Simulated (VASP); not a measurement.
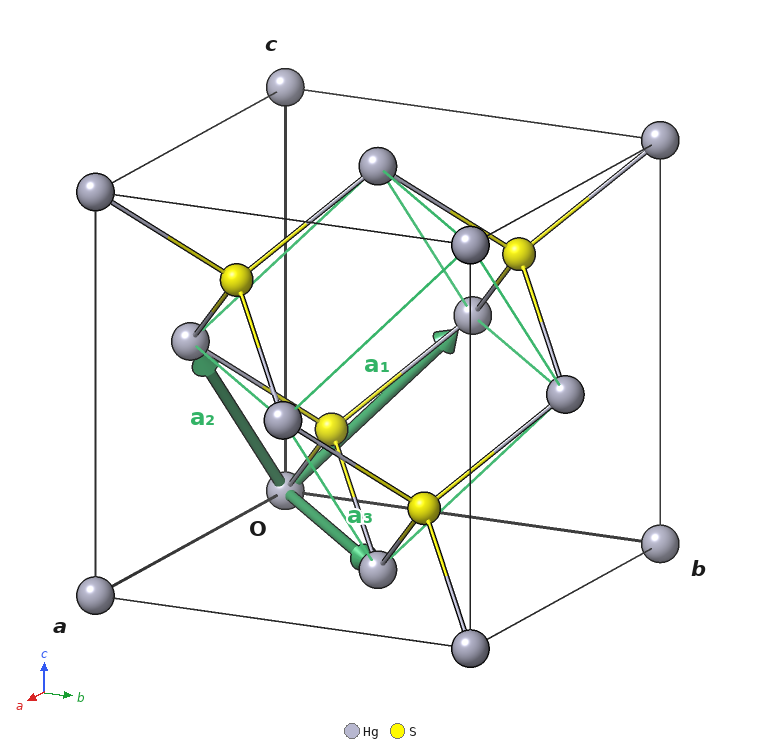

The conventional cell (thin) and a primitive cell (coloured, vectors a₁, a₂, a₃). Crystal: HgS, coordinates from a relaxation with VASP Kohn-Sham DFT of a periodic cell, AM05, VASP PAW PBE potentials, recommended in VASP 6.6.1. Symmetry computed with spglib at a tolerance of 0.002 Å; standard conventional cell.

a = 5.907 Å, b = 5.907 Å, c = 5.907 Å, α = 90.00°, β = 90.00°, γ = 90.00°.

Q: What is the centring, and how are the primitive vectors built?

A: F, face-centred cubic, with lattice points at (0, 0, 0), (1/2, 1/2, 0), (1/2, 0, 1/2), (0, 1/2, 1/2). a₁ = 1/2 b + 1/2 c; a₂ = 1/2 a + 1/2 c; a₃ = 1/2 a + 1/2 b.

Q: Give the primitive cell's size and content.

A: Edges 4.177, 4.177, 4.177 Å; angles 60.00°, 60.00°, 60.00°; volume 51.54 Å³, 1/4 of the conventional cell; 2 of its 8 atoms.

The AM05 cell relaxation behind this (2 atoms in its input) needed 49 s of wall time on one MPI rank of Intel Xeon Platinum 8488C (Sapphire Rapids). Command: `mpirun -np 1 vasp_std > vasp.out`. The host was shared with other jobs.
